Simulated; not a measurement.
# GaN: a changed input and its effect

System: GaN (P6₃mc, 4 atoms in the cell).
Method of the first run: Kohn-Sham DFT of a periodic cell, r2SCAN, spin-orbit coupling, built-in PAW, no spin polarisation.

The structure derives from an entry of the Crystallography Open Database. Text and figures count atoms from 1; the logs count them from 0 in places.

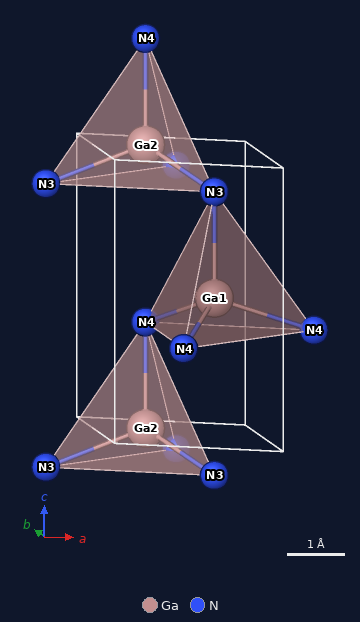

Figure 1. The input geometry (polyhedral view of the cell of the calculation, seen slightly off an axis; polyhedra are completed across the faces of the cell; atoms are numbered from 1 in the order of the input).

**The input, the first run**
```yaml
crystal:
  lattice:
    - [3.1150838257, 0.0, 0.0]
    - [-1.5575419129, 2.697741728, 0.0]
    - [0.0, 0.0, 5.0605418376]
  atoms:
    - { symbol: Ga, position: [0.6666666667, 0.3333333333, 0.5] }
    - { symbol: Ga, position: [0.3333333333, 0.6666666667, 0.0] }
    - { symbol: "N", position: [0.6666666667, 0.3333333333, 0.875] }
    - { symbol: "N", position: [0.3333333333, 0.6666666667, 0.375] }
hamiltonian:
  xc: r2scan
  pseudopotentials: { kind: paw_fr }
magnetization:
  noncollinear: true
  spin_orbit: true
kpoints:
  mp_grid: { grid: [10, 10, 5] }
scf:
  occupations: { method: fermi_dirac, width: 0.05 }
output:
  forces: true
  stress: true
  eigenvalues: true
```

Command:
```bash
dft run input.yaml --threads 2 --pin off --max-ram 5120MiB --backend cpu --events-out ev --progress --plain --runs-dir out
```

Hardware: 2 threads of Arm Neoverse N1, 24 GiB of memory available, shared host.

**Output, shortened to warnings, some set-up lines, iterations and results (the first run)**
```
Basis set: ecut = 500 eV, 1099 PW (Γ), exchange–correlation on 96×96×160 points (64 copies of the dense FFT grid, shifted against one another)
Symmetry: 12 space group operations + 12 with time reversal
k-points: 42 of 500 (time reversal used)
Initial density: superposition of atomic densities (chi_scale 0.1, normalization cell, long waves kept (reshape's long-wave potential 0.00 eV rms))
[...]
SCF iter   1: F=—  HF=-8348.692452 eV  |F-HF|=—  |Δ(HF+E_count)|=         —  Δρ=1.16e-1  dr2=5.24e0  dr2_τ=1.83e-1  dr2_m=0.00e0 (ungated)  ethr=3.10e-3  |M|=0.00e0 …
SCF iter   2: F=—  HF=-8347.805365 eV  |F-HF|=—  |Δ(HF+E_count)|=   8.87e-1  Δρ=7.08e-2  dr2=1.82e0  dr2_τ=8.80e-3  dr2_m=0.00e0 (ungated)  ethr=3.10e-3  |M|=0.00e0 …
SCF iter   3: F=—  HF=-8347.643031 eV  |F-HF|=—  |Δ(HF+E_count)|=   1.62e-1  Δρ=2.15e-2  dr2=1.25e-1  dr2_τ=1.67e-3  dr2_m=0.00e0 (ungated)  ethr=3.10e-3  |M|=0.00e0 …
SCF iter   4: F=—  HF=-8347.651646 eV  |F-HF|=—  |Δ(HF+E_count)|=   8.62e-3  Δρ=4.16e-3  dr2=4.82e-3  dr2_τ=1.15e-4  dr2_m=0.00e0 (ungated)  ethr=3.48e-4  |M|=0.00e0 …
SCF iter   5: F=—  HF=-8347.652571 eV  |F-HF|=—  |Δ(HF+E_count)|=   9.24e-4  Δρ=1.39e-3  dr2=4.84e-4  dr2_τ=8.05e-6  dr2_m=0.00e0 (ungated)  ethr=1.34e-5  |M|=0.00e0 …
SCF iter   6: F=—  HF=-8347.652397 eV  |F-HF|=—  |Δ(HF+E_count)|=   1.73e-4  Δρ=3.46e-4  dr2=4.32e-5  dr2_τ=4.41e-7  dr2_m=0.00e0 (ungated)  ethr=1.34e-6  |M|=0.00e0 …
SCF iter   7: F=—  HF=-8347.652381 eV  |F-HF|=—  |Δ(HF+E_count)|=   1.58e-5  Δρ=9.25e-5  dr2=2.46e-6  dr2_τ=1.53e-8  dr2_m=0.00e0 (ungated)  ethr=1.20e-7  |M|=0.00e0 …
SCF iter   8: F=-8347.652383 eV  HF=-8347.652383 eV  |F-HF|=1.35e-8  |Δ(HF+E_count)|=   1.99e-6  Δρ=1.59e-5  dr2=9.81e-8  dr2_τ=7.60e-10  dr2_m=0.00e0 (ungated)  …
SCF 1 converged in 8 iterations: F = -8347.652383 eV  dr2 = 9.81e-8
SCF converged after 8 iterations
Magnetization: |M| = 0.0000 μB,  M = (+0.0000, +0.0000, +0.0000) μB
Absolute magnetization: 0.0000 μB (∫|m|)
  site 0: m = (+0.0000, +0.0000, +0.0000) μB, |m| = 0.0000 μB  (R = 0.78 Å)
  site 1: m = (+0.0000, +0.0000, +0.0000) μB, |m| = 0.0000 μB  (R = 0.78 Å)
  site 2: m = (+0.0000, +0.0000, +0.0000) μB, |m| = 0.0000 μB  (R = 0.78 Å)
  site 3: m = (+0.0000, +0.0000, +0.0000) μB, |m| = 0.0000 μB  (R = 0.78 Å)
Free energy (F): -8347.652383 eV
Harris-Foulkes:  -8347.652383 eV  (|F-HF|=1.35e-8)
Internal energy: -8347.652383 eV  (E = F + TS)
E sigma→0 (E₀):  -8347.652383 eV
Fermi energy:    11.997533 eV
--- Per-component energies (eV) ---
  E_band       = 4.070660
  E_kinetic    = 500.427418
  E_local      = -3797.904228  (includes V_loc(G=0)·N_el)
  E_nonlocal   = 953.632988
  E_hartree    = 1763.155655
  E_xc         = -245.840422
  E_vxc        = -290.422220  (∫ρ·V_xc dr)
  E_paw        = -4269.610420  (= ΣΔE_a)
  E_vpaw       = -903.754847  (= ΣTr[D̂ρ^β])
  E_aug_tail   = -0.000049  (compensation charges beyond the density's cutoff)
  E_vtau       = 15.792447  (kinetic-family band-sum trace: ∫τ·v_τ [+ j·A + Jᵃ·Aᵃ] dr)
  E_ewald      = -3250.175457
  E_core_change = -1.337869  (= ΣΔE_core)
  E_smearing   = -0.000000  (= −TS)
  E_closure    = -0.000000  (closes the sum)
  Σ components = -8347.652383   (vs F -8347.652383, Δ=0.00e0)
--- Forces (eV/Å), atoms counted from 1 ---
  atom   1  Ga     0.00000000     0.00000000    -0.16069220
  atom   2  Ga    -0.00000000    -0.00000000    -0.16069220
  atom   3  N      0.00000000     0.00000000     0.16067602
  atom   4  N     -0.00000000    -0.00000000     0.16067602
  max |Σ_I F_I| component: 3.24e-5 eV/Å
--- Stress (GPa, compression-positive) ---
       14.398139       0.000000       0.000000
        0.000000      14.398139       0.000000
        0.000000      -0.000000      17.044688
  P = ⅓ Tr σ = 15.2803 GPa (152.803 kbar)
```

For the second run the input was changed thus:
```diff
-    - [3.1150838257, 0.0, 0.0]
-    - [-1.5575419129, 2.697741728, 0.0]
-    - [0.0, 0.0, 5.0605418376]
+    - [3.2010602164, 0.0, 0.0]
+    - [-1.6005301082, 2.7721994664, 0.0]
+    - [0.0, 0.0, 5.2002129176]
```

How does the second run compare with the first run?

With the same functional and potentials, the second run lies 31.8 meV per atom lower. The gap on the mesh goes from 2.82 to 2.24 eV. The pressure goes from 15.28 to −2.77 GPa. The largest force goes from 0.161 to 0.136 eV/Å. The volume per atom goes from 10.63 to 11.54 Å³. The cell is scaled evenly with the atoms at fixed fractional positions, so −ΔP/Δ ln V estimates the bulk modulus midway between the two volumes: about 220 GPa. The SCF takes 9 iterations against 8. The plane waves at Γ go from 1099 to 1141.

**Output, shortened to warnings, some set-up lines, iterations and results (the second run)**
```
Basis set: ecut = 500 eV, 1141 PW (Γ), exchange–correlation on 96×96×160 points (64 copies of the dense FFT grid, shifted against one another)
Symmetry: 12 space group operations + 12 with time reversal
k-points: 42 of 500 (time reversal used)
Initial density: superposition of atomic densities (chi_scale 0.1, normalization cell, long waves kept (reshape's long-wave potential 0.00 eV rms))
[...]
SCF iter   1: F=—  HF=-8348.664724 eV  |F-HF|=—  |Δ(HF+E_count)|=         —  Δρ=1.06e-1  dr2=4.63e0  dr2_τ=1.47e-1  dr2_m=0.00e0 (ungated)  ethr=3.10e-3  |M|=0.00e0 …
SCF iter   2: F=—  HF=-8347.896301 eV  |F-HF|=—  |Δ(HF+E_count)|=   7.68e-1  Δρ=6.52e-2  dr2=1.59e0  dr2_τ=7.98e-3  dr2_m=0.00e0 (ungated)  ethr=3.10e-3  |M|=0.00e0 …
SCF iter   3: F=—  HF=-8347.772328 eV  |F-HF|=—  |Δ(HF+E_count)|=   1.24e-1  Δρ=2.03e-2  dr2=1.26e-1  dr2_τ=1.79e-3  dr2_m=0.00e0 (ungated)  ethr=3.10e-3  |M|=0.00e0 …
SCF iter   4: F=—  HF=-8347.778689 eV  |F-HF|=—  |Δ(HF+E_count)|=   6.36e-3  Δρ=4.19e-3  dr2=5.78e-3  dr2_τ=1.39e-4  dr2_m=0.00e0 (ungated)  ethr=3.50e-4  |M|=0.00e0 …
SCF iter   5: F=—  HF=-8347.780244 eV  |F-HF|=—  |Δ(HF+E_count)|=   1.55e-3  Δρ=1.98e-3  dr2=1.11e-3  dr2_τ=1.53e-5  dr2_m=0.00e0 (ungated)  ethr=1.60e-5  |M|=0.00e0 …
SCF iter   6: F=—  HF=-8347.779404 eV  |F-HF|=—  |Δ(HF+E_count)|=   8.40e-4  Δρ=5.88e-4  dr2=1.28e-4  dr2_τ=2.49e-6  dr2_m=0.00e0 (ungated)  ethr=3.09e-6  |M|=0.00e0 …
SCF iter   7: F=—  HF=-8347.779405 eV  |F-HF|=—  |Δ(HF+E_count)|=   9.39e-7  Δρ=7.78e-5  dr2=2.20e-6  dr2_τ=1.27e-8  dr2_m=0.00e0 (ungated)  ethr=3.56e-7  |M|=0.00e0 …
SCF iter   8: F=—  HF=-8347.779406 eV  |F-HF|=—  |Δ(HF+E_count)|=   1.81e-6  Δρ=1.42e-5  dr2=9.20e-8  dr2_τ=6.45e-10  dr2_m=0.00e0 (ungated)  ethr=2.78e-10  |M|=0.00e0 …
SCF iter   9: F=-8347.779406 eV  HF=-8347.779406 eV  |F-HF|=6.40e-10  |Δ(HF+E_count)|=   1.63e-9  Δρ=2.95e-6  dr2=3.54e-9  dr2_τ=1.84e-11  dr2_m=0.00e0 (ungated)  …
SCF 1 converged in 9 iterations: F = -8347.779406 eV  dr2 = 3.54e-9
SCF converged after 9 iterations
Magnetization: |M| = 0.0000 μB,  M = (+0.0000, +0.0000, +0.0000) μB
Absolute magnetization: 0.0000 μB (∫|m|)
  site 0: m = (+0.0000, +0.0000, +0.0000) μB, |m| = 0.0000 μB  (R = 0.80 Å)
  site 1: m = (+0.0000, +0.0000, +0.0000) μB, |m| = 0.0000 μB  (R = 0.80 Å)
  site 2: m = (+0.0000, +0.0000, +0.0000) μB, |m| = 0.0000 μB  (R = 0.80 Å)
  site 3: m = (+0.0000, +0.0000, +0.0000) μB, |m| = 0.0000 μB  (R = 0.80 Å)
Free energy (F): -8347.779406 eV
Harris-Foulkes:  -8347.779406 eV  (|F-HF|=6.40e-10)
Internal energy: -8347.779406 eV  (E = F + TS)
E sigma→0 (E₀):  -8347.779406 eV
Fermi energy:    10.433830 eV
--- Per-component energies (eV) ---
  E_band       = -36.684824
  E_kinetic    = 493.157953
  E_local      = -3926.482393  (includes V_loc(G=0)·N_el)
  E_nonlocal   = 953.089397
  E_hartree    = 1809.958244
  E_xc         = -243.088059
  E_vxc        = -286.625559  (∫ρ·V_xc dr)
  E_paw        = -4270.196734  (= ΣΔE_a)
  E_vpaw       = -905.404333  (= ΣTr[D̂ρ^β])
  E_aug_tail   = -0.000051  (compensation charges beyond the density's cutoff)
  E_vtau       = 15.662592  (kinetic-family band-sum trace: ∫τ·v_τ [+ j·A + Jᵃ·Aᵃ] dr)
  E_ewald      = -3162.879893
  E_core_change = -1.337869  (= ΣΔE_core)
  E_smearing   = -0.000000  (= −TS)
  E_closure    = 0.000000  (closes the sum)
  Σ components = -8347.779406   (vs F -8347.779406, Δ=0.00e0)
--- Forces (eV/Å), atoms counted from 1 ---
  atom   1  Ga     0.00000000     0.00000000    -0.13569537
  atom   2  Ga    -0.00000000    -0.00000000    -0.13569537
  atom   3  N      0.00000000     0.00000000     0.13570368
  atom   4  N     -0.00000000    -0.00000000     0.13570368
  max |Σ_I F_I| component: 1.66e-5 eV/Å
--- Stress (GPa, compression-positive) ---
       -3.390504       0.000000       0.000000
        0.000000      -3.390504      -0.000000
        0.000000       0.000000      -1.520116
  P = ⅓ Tr σ = -2.7670 GPa (-27.670 kbar)
```

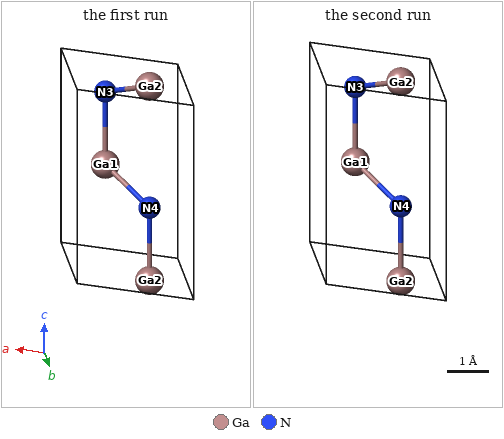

Figure 2. The two input geometries at one scale (ball-and-stick view of the cell of the calculation, seen at an oblique angle). The atoms keep their places relative to the cell (all moves are under 0.005 Å). The drawn cell changes as follows: a = b 3.115 → 3.201 Å (+2.8 %), c 5.061 → 5.200 Å (+2.8 %); the volume changes by +8.5 %. Among the contacts that change: Ga1–N4 1.906 → 1.959 Å, Ga1–N3 1.898 → 1.950 Å.

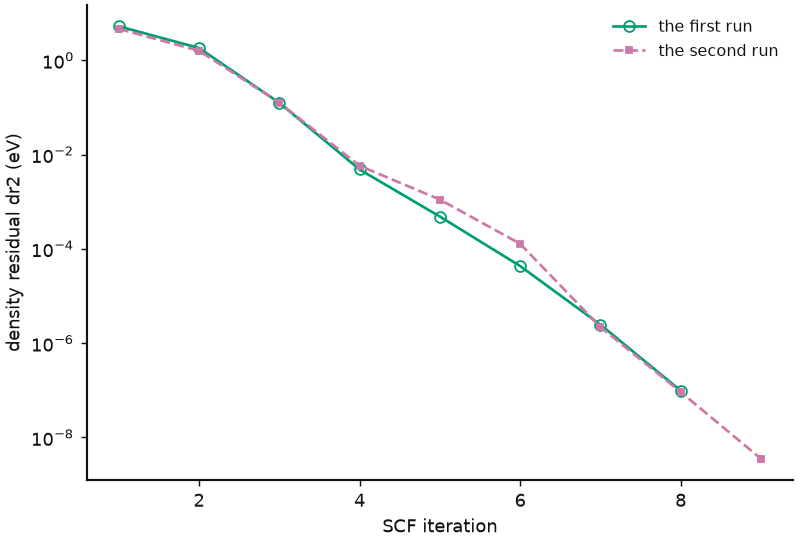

Figure 3. Convergence of the two runs: density residual dr2 against the SCF iteration. The first run takes 8 iterations in all, and the second run takes 9.

**The two runs side by side**

```csv
quantity,the first run,the second run
outcome,converged,converged
free energy per atom (eV),−2086.9131,−2086.9449
gap on the mesh (eV),2.82,2.24
pressure (GPa),15.28,−2.77
volume per atom (Å³),10.63,11.54
largest force (eV/Å),0.161,0.136
SCF iterations,8,9
irreducible k-points,42,42
plane waves at Γ,1099,1141
wall time (shared host),39 s,52 s
```

For the first run: The cell is under a pressure of 15.3 GPa at this level, so it is not at its volume of zero pressure.
